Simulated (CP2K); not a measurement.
# A series of single points on HfS2

System: HfS2 (P-3m1, 3 atoms in the cell).
Method: Kohn-Sham DFT of a periodic cell, PBE, GTH-PBE with UZH-TZVP basis, no spin polarisation (CP2K 2026.2).

The 6 runs differ only in the geometry, by an even scaling of the cell at fixed fractional positions. The structure derives from a Materials Project entry.

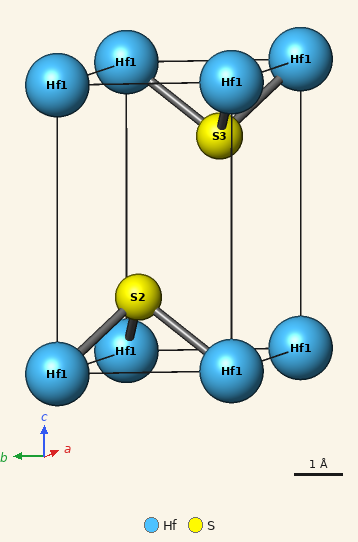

Figure 1. The structure of run 4 (ball-and-stick view of the cell of the calculation, seen at an oblique angle; atoms are numbered from 1 in the order of the input).

### Input of run 4
```
&GLOBAL
  PROJECT hfs2_eos
  RUN_TYPE ENERGY_FORCE
  PRINT_LEVEL LOW
&END GLOBAL
&FORCE_EVAL
  METHOD QS
  STRESS_TENSOR ANALYTICAL
  &DFT
    BASIS_SET_FILE_NAME BASIS_MOLOPT_UZH
    POTENTIAL_FILE_NAME POTENTIAL_UZH
    WFN_RESTART_FILE_NAME previous-RESTART.kp
    &MGRID
      CUTOFF 450
      REL_CUTOFF 60
      NGRIDS 5
    &END MGRID
    &QS
      METHOD GPW
      EPS_DEFAULT 1.0E-10
    &END QS
    &KPOINTS
      SCHEME MONKHORST-PACK 8 8 5
      GAMMA_CENTERED T
      SYMMETRY T
      SYMMETRY_BACKEND SPGLIB
    &END KPOINTS
    &SCF
      SCF_GUESS RESTART
      EPS_SCF 1.0E-6
      MAX_SCF 100
      ADDED_MOS 15
      CHOLESKY OFF
      EPS_EIGVAL 1.0E-7
      &DIAGONALIZATION ON
        ALGORITHM STANDARD
      &END DIAGONALIZATION
      &MIXING ON
        METHOD BROYDEN_MIXING
        ALPHA 0.4
        BETA 1.5
        NBUFFER 8
      &END MIXING
      &SMEAR ON
        METHOD FERMI_DIRAC
        ELECTRONIC_TEMPERATURE 580.23
      &END SMEAR
    &END SCF
    &XC
      &XC_FUNCTIONAL PBE
      &END XC_FUNCTIONAL
    &END XC
    &PRINT
      &KPOINTS ON
      &END KPOINTS
      &MULLIKEN ON
      &END MULLIKEN
      &MO ON
        ENERGIES T
        OCCUPATION_NUMBERS T
        &EACH
          QS_SCF 0
        &END EACH
        ADD_LAST NUMERIC
      &END MO
    &END PRINT
  &END DFT
  &SUBSYS
    &CELL
      A 3.6637686188 0.0000000000 0.0000000000
      B -1.8318843094 3.1729166974 0.0000000000
      C 0.0000000000 0.0000000000 6.0956667015
      PERIODIC XYZ
    &END CELL
    &COORD
      Hf  0.0000000000 0.0000000000 0.0000000000
      S   -0.0000000002 2.1152777984 1.4388696288
      S   1.8318843096 1.0576388990 4.6567970727
    &END COORD
    &KIND Hf
      BASIS_SET TZVP-MOLOPT-PBE-GTH-q12
      POTENTIAL GTH-PBE-q12
    &END KIND
    &KIND S
      BASIS_SET TZVP-MOLOPT-PBE-GTH-q6
      POTENTIAL GTH-PBE-q6
    &END KIND
    &PRINT
      &ATOMIC_COORDINATES ON
      &END ATOMIC_COORDINATES
      &CELL ON
      &END CELL
      &SYMMETRY ON
      &END SYMMETRY
    &END PRINT
  &END SUBSYS
  &PRINT
    &FORCES ON
    &END FORCES
    &STRESS_TENSOR ON
    &END STRESS_TENSOR
  &END PRINT
&END FORCE_EVAL
```

Command:
```bash
OMP_NUM_THREADS=1 cp2k.psmp -i hfs2_eos.inp -o hfs2_eos.out
```

Lattice vectors (Å) and fractional positions of run 4:
```
   3.663769    0.000000    0.000000
  -1.831884    3.172917    0.000000
   0.000000    0.000000    6.095667
Hf  0.000000  0.000000  0.000000
S   0.333333  0.666667  0.236048
S   0.666667  0.333333  0.763952
```

Run 3 differs from it as follows:
```diff
-      A 3.6637686188 0.0000000000 0.0000000000
-      B -1.8318843094 3.1729166974 0.0000000000
-      C 0.0000000000 0.0000000000 6.0956667015
+      A 3.6152361676 0.0000000000 0.0000000000
+      B -1.8076180838 3.1308863618 0.0000000000
+      C 0.0000000000 0.0000000000 6.0149198866
-      S   -0.0000000002 2.1152777984 1.4388696288
-      S   1.8318843096 1.0576388990 4.6567970727
+      S   -0.0000000002 2.0872575746 1.4198095086
+      S   1.8076180840 1.0436287872 4.5951103780
```

### Results, with one run withheld

```csv
run,volume per atom (Å³),"free energy per atom, from the lowest run given (meV)",pressure (GPa),gap on the mesh (eV)
1,21.768,34.19,7.54,1.21
2,22.231,16.08,5.07,1.23
3,22.694,?,?,?
4,23.620,0.00,−1.04,1.29
5,24.084,5.44,−2.70,1.30
6,24.547,15.45,−4.20,1.31
```

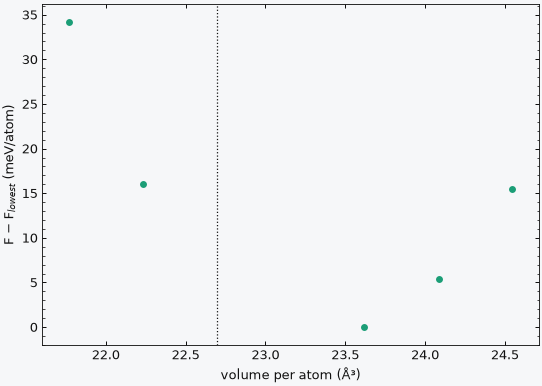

Figure 2. Free energy per atom of the runs given; the dotted line marks run 3.

Estimate the energy of run 3 from the others.

A cubic polynomial in V^(−2/3) (the Birch–Murnaghan form), fitted to the 5 runs given, misses them by under 0.01 meV per atom. With x = V^(−2/3) − 0.12291 Å⁻², it reads F = −0.61449 + 1037.9 x + 1.0181e+06 x² + 35547 x³ (meV per atom). At run 3 it gives 4.77 meV per atom, and the run itself gives 4.79. The slope of the fit gives a pressure −dF/dV of 2.82 GPa there, and the run prints 2.82 GPa. The fit has its minimum at 23.352 Å³ per atom, where V d²F/dV² gives 93 GPa. Cell shape and fractional positions are held, so this is the stiffness under even scaling; the relaxed bulk modulus wasn't computed and can be far lower in a crystal of layers, chains or molecules like this one. The gap on the mesh goes, without turning, from 1.21 eV in run 1 to 1.31 eV in run 6; run 3 has 1.25 eV. These are gaps of this functional on this mesh, which can miss the band edges; they aren't the measured gap.

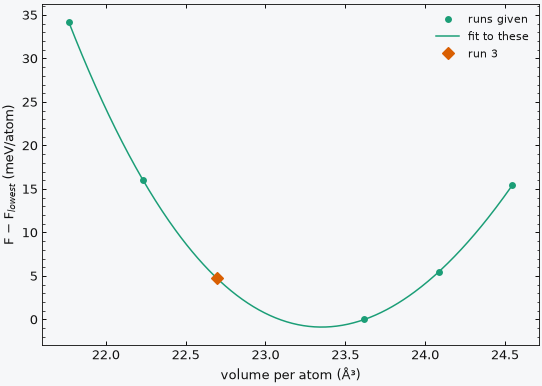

Figure 3. The fit and the withheld run.

### Some lines of the output (run 3)
```
[...]
 CELL_REF| Volume [angstrom^3]:                                        68.082238
                        Smear method:                                FERMI_DIRAC
  Step     Update method      Time    Convergence         Total energy    Change
  Fermi energy:                                                 0.19816525606834
  Total energy:                                               -69.89418144969147
  Total energy (extrapolated to T->0):                        -69.89418144462428
 MO| E(Fermi):            0.198165 a.u.          5.392351 eV
 MO| Band gap:            0.151034 a.u.          4.109832 eV
 MO| Band gap:            0.155170 a.u.          4.222377 eV
 MO| Band gap:            0.155412 a.u.          4.228974 eV
 MO| Band gap:            0.127228 a.u.          3.462050 eV
 MO| Band gap:            0.127904 a.u.          3.480439 eV
 MO| Band gap:            0.099774 a.u.          2.714987 eV
 MO| Band gap:            0.099791 a.u.          2.715461 eV
```

Notes: Spin–orbit coupling is left out, which matters for Hf.

Time and hardware: 6 timed runs behind this (PBE single point; inputs of 3 atoms) needed 21 to 24 s of wall time each (median 22 s), on one thread of Arm Neoverse V2. The hosts were shared, so the times are rough.
